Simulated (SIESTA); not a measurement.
## Energy of MnBr2 along an even scaling of the cell

System: MnBr2 (3 atoms in the cell).
Method: Kohn-Sham DFT of a periodic cell, PBEsol, PseudoDojo 0.4 standard, converted to PSML, spin-polarised (SIESTA 5.4.2).

The 7 runs differ only in the geometry, by an even scaling of the cell at fixed fractional positions. The structure derives from an entry of the Crystallography Open Database.

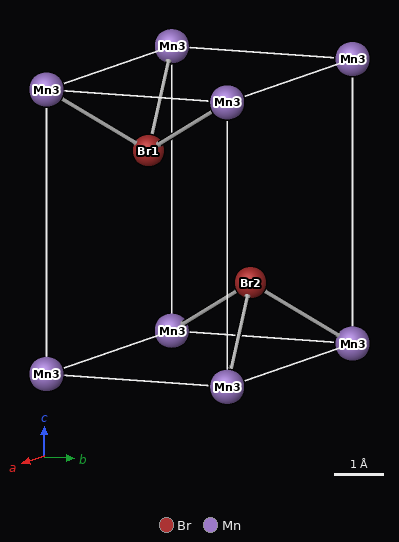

Figure 1. The structure of run 4 (ball-and-stick view of the cell of the calculation, seen at an oblique angle; atoms are numbered from 1 in the order of the input). An atom can appear more than once, as a periodic image.

**Input of run 4**
```
SystemName                      MnBr2
SystemLabel                     MnBr2
NumberOfSpecies                 2
NumberOfAtoms                   3
%block ChemicalSpeciesLabel
  1  35 Br
  2  25 Mn
%endblock ChemicalSpeciesLabel

LatticeConstant                 1.0 Ang
%block LatticeVectors
     3.8200000000     0.0000000000     0.0000000000
    -1.9100000000     3.3082170425     0.0000000000
     0.0000000000     0.0000000000     6.1900000000
%endblock LatticeVectors
AtomicCoordinatesFormat         Fractional
%block AtomicCoordinatesAndAtomicSpecies
     0.6666666667     0.3333333333     0.7500000000  1  Br
     0.3333333333     0.6666666667     0.2500000000  1  Br
     0.0000000000     0.0000000000     0.0000000000  2  Mn
%endblock AtomicCoordinatesAndAtomicSpecies

%block kgrid.MonkhorstPack
    6   0   0  0.0
    0   6   0  0.0
    0   0   4  0.0
%endblock kgrid.MonkhorstPack
XC.Functional                   GGA
XC.Authors                      PBEsol
PAO.BasisSize                   DZP
PAO.EnergyShift                 0.003 Ry
Mesh.Cutoff                     800 Ry
Spin                            polarized
%block DM.InitSpin
    1   0.000
    2   0.000
    3   4.000
%endblock DM.InitSpin
OccupationFunction              FD
ElectronicTemperature           0.05 eV
MaxSCFIterations                200
SCF.MustConverge                false
SCF.Mixer.Method                Pulay
SCF.Mixer.Weight                0.1
SCF.Mixer.History               10
SCF.DM.Tolerance                5.0e-05
SCF.H.Tolerance                 1.0e-03 eV
WriteForces                     true
Charge.Mulliken                 end
%block PAO.Basis
  Mn 5
  n=3 0 2
    2.738 0.000
  n=4 0 2
    7.595 0.000
  n=3 1 2
    3.070 0.000
  n=4 1 1
    7.595
  n=3 2 2
    5.098 0.000
%endblock PAO.Basis
```

Command:
```bash
siesta MnBr2.fdf > MnBr2.out 2>&1
```

Run 6 differs from it as follows:
```diff
-     3.8200000000     0.0000000000     0.0000000000
-    -1.9100000000     3.3082170425     0.0000000000
-     0.0000000000     0.0000000000     6.1900000000
+     3.8702689226     0.0000000000     0.0000000000
+    -1.9351344613     3.3517512065     0.0000000000
+     0.0000000000     0.0000000000     6.2714567096
```

**Results, with one run withheld**

| run | volume per atom (Å³) | free energy per atom, from the lowest run given (meV) | pressure (GPa) | gap on the mesh (eV) |
| --- | --- | --- | --- | --- |
| 1 | 24.511 | 4.93 | 1.90 | 1.22 |
| 2 | 25.032 | 0.68 | 0.74 | 1.32 |
| 3 | 25.554 | 0.00 | −0.29 | 1.40 |
| 4 | 26.075 | 2.42 | −1.19 | 1.49 |
| 5 | 26.597 | 7.67 | −2.02 | 1.56 |
| 6 | 27.118 | ? | ? | ? |
| 7 | 27.640 | 25.52 | −3.40 | 1.70 |

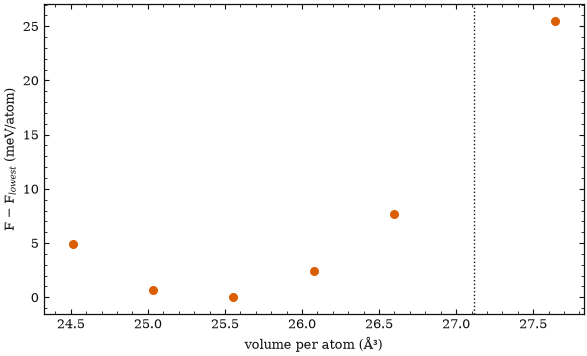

Figure 2. Free energy per atom of the runs given; the dotted line marks run 6.

Fit the runs given and predict run 6.

A cubic polynomial in V^(−2/3) (the Birch–Murnaghan form), fitted to the 6 runs given, misses them by at most 0.02 meV per atom. With x = V^(−2/3) − 0.11433 Å⁻², it reads F = 1.0944 − 1790.7 x + 6.4311e+05 x² + 1.0163e+06 x³ (meV per atom). At run 6 it gives 15.46 meV per atom, and the run itself gives 15.47. The slope of the fit gives a pressure −dF/dV of −2.75 GPa there, and the run prints −2.75 GPa. The fit has its minimum at 25.404 Å³ per atom, where V d²F/dV² gives 48.6 GPa. Cell shape and fractional positions are held, so this is the stiffness under even scaling; the relaxed bulk modulus wasn't computed and can be far lower in a crystal of layers, chains or molecules like this one. The gap on the mesh goes, without turning, from 1.22 eV in run 1 to 1.70 eV in run 7; run 6 has 1.63 eV. These are gaps of this functional on this mesh, which can miss the band edges; they aren't the measured gap.

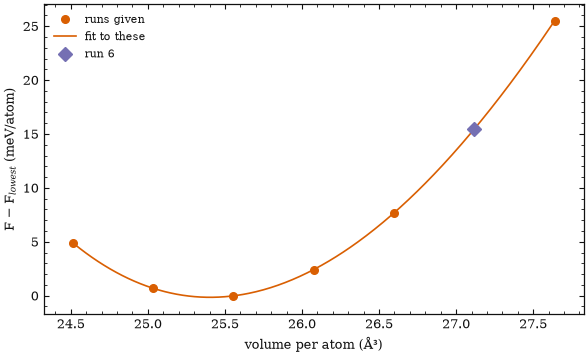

Figure 3. The fit and the withheld run.

**Some lines of the output (run 6)**
```
[...]
outcell: Cell volume (Ang**3)        :     81.3545
stepf: Fermi-Dirac step function
siesta: Etot    =     -3815.033645
siesta: FreeEng =     -3815.033645
        iscf     Eharris(eV)        E_KS(eV)     FreeEng(eV)     dDmax    Ef(eV) dHmax(eV)
siesta: E_KS(eV) =            -3816.8938
siesta: E_KS - E_eggbox =     -3816.8938
siesta: Etot    =     -3816.893759
siesta: FreeEng =     -3816.893759
siesta:         Fermi =      -4.537059
siesta: Cell volume =         81.354456 Ang**3
    Orbital volume contribution        =           2.028342 eV
```

Notes: Points of doubt noted for this run: mulliken charges of long orbitals. With a small basis of atomic orbitals these values can differ much from converged plane-wave results.

Run times: 7 timed runs behind this (PBEsol single point; inputs of 3 atoms) took 35 to 45 s of wall time each (median 39 s), on one thread of Intel Xeon 6975P-C (Granite Rapids). The hosts were shared, so the times are rough.
